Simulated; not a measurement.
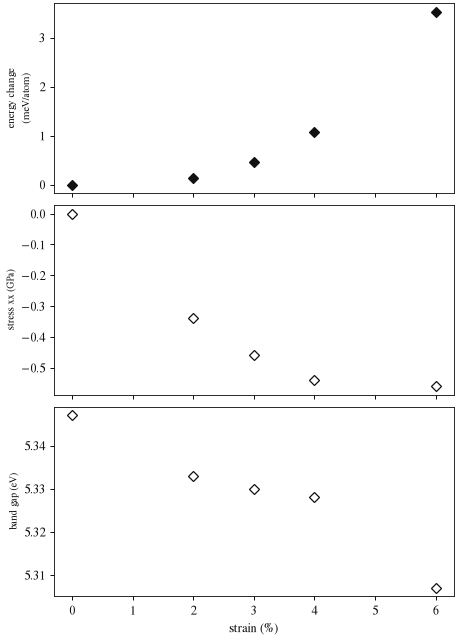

The figure shows the energy change, stress xx and band gap against strain for SiO₂, space group I4/mmm (No. 139).

Cell as given: a = 6.819 Å, b = 6.819 Å, c = 6.819 Å, α = 98.41°, β = 98.41°, γ = 135.04°; 12 atoms.

Calculation: energy, stress and cell of a relaxed crystal along a series of strains, atoms and what the cell freedom names relaxed within the symmetry; stress is positive in compression; plane waves with PAW datasets, Γ-centred k mesh; energies extrapolated to zero smearing. Level: LDA, no spin polarisation.

wave cutoff 420 eV; k mesh 6×6×6; occupations Gaussian; smearing width 0.02 eV; strain kind shear ca; cell freedom cell held, c moved along a by strain times its height.

The point at strain 1 % is left out of the plot. What does the calculation give there?

```json
{"strain (%)": "1", "energy change (meV/atom)": "0.03", "stress xx (GPa)": "-0.09", "band gap (eV)": "5.341"}
```

Wall times with 12 atoms in the input: LDA single point, 4.8 s; LDA relaxation (5 runs), 70 to 89 s each. They ran on 2 threads of Intel Xeon Platinum 8488C (Sapphire Rapids). Each time covers all that its run computed. The hosts were shared, and the program was a development build.
